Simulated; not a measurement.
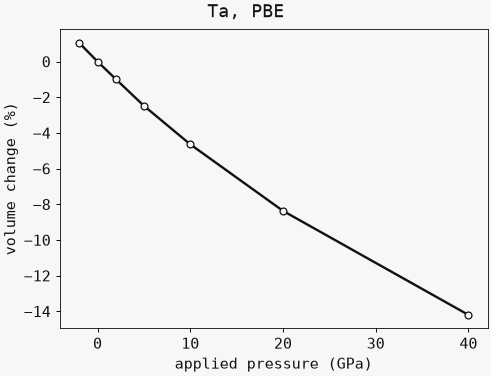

The figure shows the volume change against applied pressure for Ta, space group Im-3m (No. 229).

Structure:
```
CELL_PARAMETERS angstrom
-1.65950 1.65950 1.65950
1.65950 -1.65950 1.65950
1.65950 1.65950 -1.65950
ATOMIC_POSITIONS crystal
Ta 0.00000 0.00000 0.00000
```

Method: volume, enthalpy and cell of a crystal along a series of hydrostatic pressures at zero temperature, keeping its symmetry; changes are against the given cell; the k mesh follows the cell and the gap; plane waves with PAW datasets, Γ-centred k mesh; energies extrapolated to zero smearing. Level: PBE, no spin polarisation.

- wave cutoff: 420 eV
- occupations: Gaussian
- k mesh at zero pressure: 18×18×18
- smearing width at zero pressure: 0.1 eV

From this curve and the settings, what does the calculation give for the change of a and enthalpy change at the same points?

The change of a falls from 0.35 % at applied pressure −2 GPa to −4.98 % at 40 GPa. The enthalpy change rises from −0.23 eV/atom at applied pressure −2 GPa to 4.20 eV/atom at 40 GPa.

```tsv
applied pressure (GPa)	change of a (%)	enthalpy change (eV/atom)
-2	0.35	-0.23
0	0.00	0.00
2	-0.33	0.23
5	-0.83	0.56
10	-1.57	1.11
20	-2.87	2.18
40	-4.98	4.20
```

Timing: 7 timed runs behind this needed 5.7 to 10 s of wall time each (median 9.4 s), on one thread of Intel Xeon 6975P-C (Granite Rapids) or Intel Xeon Platinum 8259CL (Skylake/Cascade Lake). Among them: PBE cell relaxation, 6.6 s. The hosts were shared, so the times are rough. The program was a development build.
